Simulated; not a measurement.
System: Cd₂SeS (space group P3m1).

Calculation: plane-wave DFT, no spin polarisation; energies at scaled volumes of the given cell, shape and fractions fixed, counted from the fit's minimum, third-order Birch-Murnaghan fit. All runs: no spin polarisation.

- occupations: Fermi–Dirac
- smearing width: 0.05 eV
- potentials: built-in PAW
- wave cutoff: 420 eV
- density cutoff: 1680 eV

Settings that differ: PBEsol: k mesh 6×6×3; PBE: k mesh 7×7×4.

What does the calculation give for the pressure against volume, with one curve for each functional? The cases: PBEsol; PBE.

The fitted equilibrium volumes, smallest first, are PBEsol 26.388, PBE 27.856 Å³/atom. The fitted bulk moduli, smallest first, are PBE 48.7, PBEsol 56.4 GPa. For PBEsol, the pressure falls from 0.10 GPa at volume 26.34 Å³/atom to −5.06 GPa at 29.70 Å³/atom. For PBE, the pressure falls from 3.10 GPa at volume 26.34 Å³/atom to −2.70 GPa at 29.70 Å³/atom, and changes sign near 27.86 Å³/atom.

PBEsol:
```json
{"volume (Å³/atom)": "26.34", "pressure (GPa)": "0.10"}
{"volume (Å³/atom)": "26.90", "pressure (GPa)": "-1.04"}
{"volume (Å³/atom)": "27.46", "pressure (GPa)": "-2.05"}
{"volume (Å³/atom)": "28.02", "pressure (GPa)": "-2.95"}
{"volume (Å³/atom)": "28.58", "pressure (GPa)": "-3.74"}
{"volume (Å³/atom)": "29.14", "pressure (GPa)": "-4.44"}
{"volume (Å³/atom)": "29.70", "pressure (GPa)": "-5.06"}
```

PBE:
```json
{"volume (Å³/atom)": "26.34", "pressure (GPa)": "3.10"}
{"volume (Å³/atom)": "26.90", "pressure (GPa)": "1.84"}
{"volume (Å³/atom)": "27.46", "pressure (GPa)": "0.72"}
{"volume (Å³/atom)": "28.02", "pressure (GPa)": "-0.29"}
{"volume (Å³/atom)": "28.58", "pressure (GPa)": "-1.18"}
{"volume (Å³/atom)": "29.14", "pressure (GPa)": "-1.98"}
{"volume (Å³/atom)": "29.70", "pressure (GPa)": "-2.70"}
```

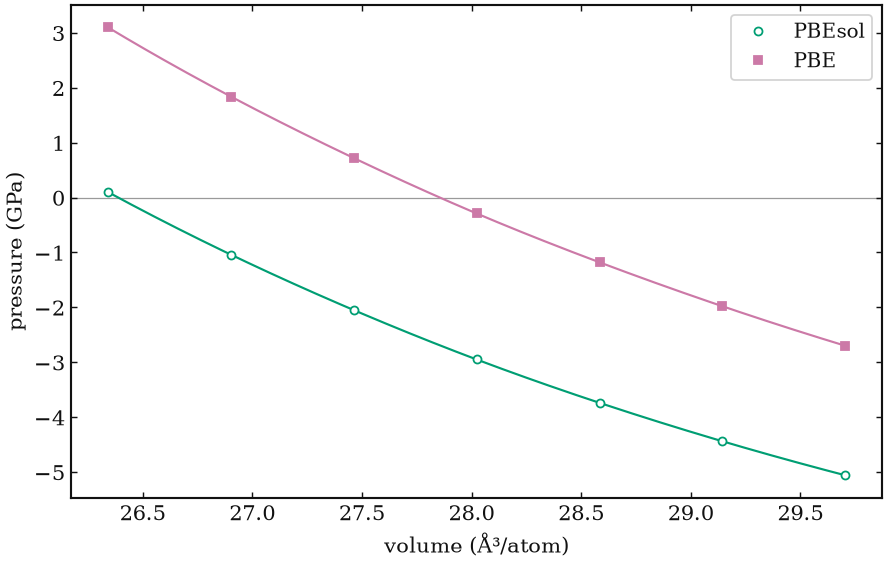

Note: the fit and the printed pressures may not fully agree, or the minimum may lie near the end of the range (PBEsol); the atomic fractions, and in a volume scan the shape, are frozen while scaling, which makes layered, chain and framework solids too stiff.

Wall-clock times with 4 atoms in the input: PBEsol single point (7 runs), 3.6 to 5.3 s each; PBE single point (7 runs), 5 to 6 s each; PBEsol equation of state, 32 s; PBE equation of state, 38 s. They ran on one thread of Intel Xeon at 2.3 GHz. Each time covers all that its run computed. The hosts were shared, so the times are rough. The program was a development build.
